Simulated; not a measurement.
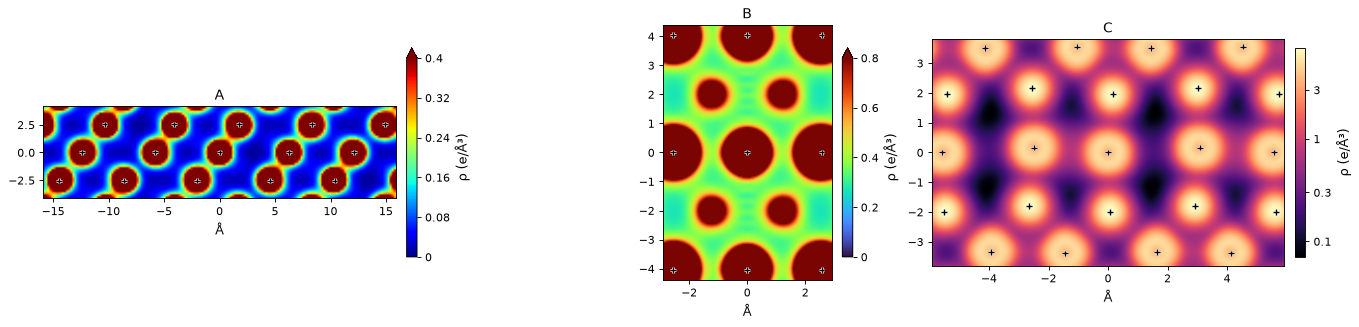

The valence charge density (pseudo) of 3 systems, each on a plane through atoms (crosses mark nuclei in the plane).

The calculation used an electronic-structure code, DFT, PBE, plane-wave PAW, default files, scalar-relativistic.

System 1: WO2, the (011) plane of the conventional cell. Space group P2₁/c; not relaxed (largest force 0.3 eV/Å); computed pressure about 6 GPa in this cell; the program warned that a starting moment wasn't kept; spin-polarised, but the moments vanished.

System 2: Co3W, the (100) plane of the conventional cell. Space group P6₃/mmc; computed pressure about 3 GPa in this cell; spin-polarised.

```xyz
8
Lattice="5.1200 0.0000 0.0000 -2.5600 4.4341 0.0000 0.0000 0.0000 4.0376" Properties=species:S:1:pos:R:3 pbc="T T T"
Co    2.5600    2.9979    1.0094
Co   -1.3163    3.7160    3.0282
Co    1.2437    0.7181    1.0094
Co    0.0000    1.4361    3.0282
Co    3.8763    0.7181    1.0094
Co    1.3163    3.7160    3.0282
W     0.0000    2.9560    1.0094
W     2.5600    1.4780    3.0282
```

System 3: Bi2Te3, the (110) plane of the conventional cell. Space group R-3m.

```xyz
15
Lattice="4.3860 0.0000 0.0000 -2.1930 3.7984 0.0000 0.0000 0.0000 31.1069" Properties=species:S:1:pos:R:3 pbc="T T T"
Bi    0.0000    2.5323    2.0499
Bi    0.0000    0.0000   12.4188
Bi    2.1930    1.2661   22.7880
Bi    0.0000    2.5323    8.3189
Bi    0.0000    0.0000   18.6881
Bi    2.1930    1.2661   29.0570
Te    0.0000    0.0000    0.0000
Te    2.1930    1.2661   10.3689
Te    0.0000    2.5323   20.7381
Te    0.0000    0.0000    6.5766
Te    2.1930    1.2661   16.9458
Te    0.0000    2.5323   27.3147
Te    2.1930    1.2661    3.7922
Te    0.0000    2.5323   14.1611
Te    0.0000    0.0000   24.5303
```

Match each panel to its system.

Answer. Panel A is system 3, Bi2Te3: the plane holds Bi and Te. Bi–Te (3.07 Å): the density is about 0.29 e/Å³ at the midpoint. Panel B is system 2, Co3W: the plane holds Co and W. Panel C is system 1, WO2: the plane holds W and O. W–O (1.97 Å): the density is about 0.91 e/Å³ at the midpoint.

Run times: 3 timed runs behind this (inputs of 5 to 12 atoms) took 42 s to 4.1 min of wall time each, on 1 to 4 threads of Intel Xeon 6975P-C (Granite Rapids) or Intel Xeon Platinum 8259CL (Skylake/Cascade Lake). Launch command of the longest: `dft run input.yaml --threads 1 --pin off --max-ram 3072MiB --backend cpu --events-out ev --progress --plain --runs-dir out`. The hosts were shared with other jobs. The program was a development build.
